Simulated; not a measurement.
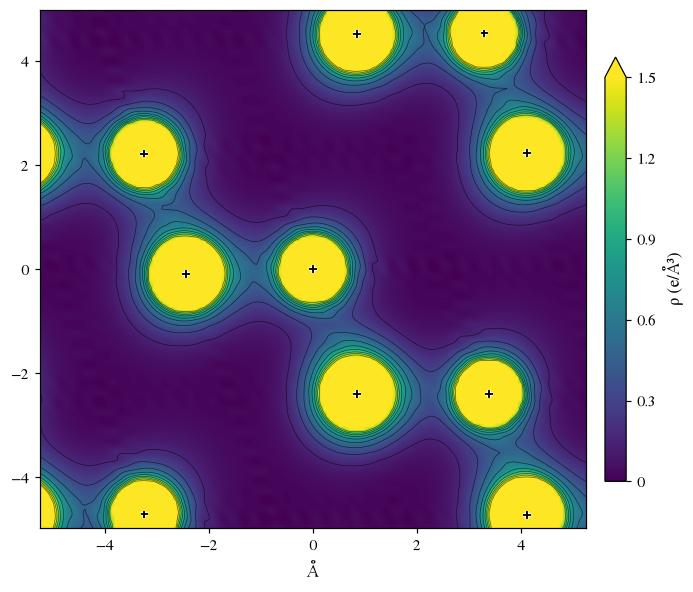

The valence pseudo-density on a plane through atoms (crosses mark nuclei in the plane).

These are results of an electronic-structure code, DFT PBEsol, scalar-relativistic, plane waves, PAW, not measurements.

Candidates:
A. In2O3, a = 8.00 Å, b = 8.00 Å, c = 8.00 Å, α = 87.11°, β = 87.11°, γ = 87.11°. Space group R-3c; a structure from a database of computed crystals, not necessarily the ambient phase.
B. Ga16As15Se (cell with a defect), a = 9.80 Å, b = 9.80 Å, c = 9.80 Å, α = 109.47°, β = 109.47°, γ = 109.47°. Spin-polarised.
C. NaMg15O16 (cell charge −1, with a compensating background) (cell with a defect), a = 7.30 Å, b = 7.30 Å, c = 7.30 Å, α = 109.47°, β = 109.47°, γ = 109.47°. 

> Which system is this?

Candidate B: Ga16As15Se on the (010) plane of the calculation cell, which holds Ga, Se and As. Ga–As (2.44 Å): the density is about 0.51 e/Å³ at the midpoint. Ga–Se (2.54 Å): ρ is about 0.43 e/Å³ halfway, with its minimum of 0.36 e/Å³ about 1.1 Å from Ga.

Wall times: PBEsol single point (40 atoms), 3.5 s; PBEsol relaxation (2 runs, 32 atoms), 3.8 s to 1.9 min each. They ran on 8 threads of Arm Neoverse V1 or Arm Neoverse V2. This isn't a like-for-like benchmark. The hosts were shared with other jobs. The program was a development build.
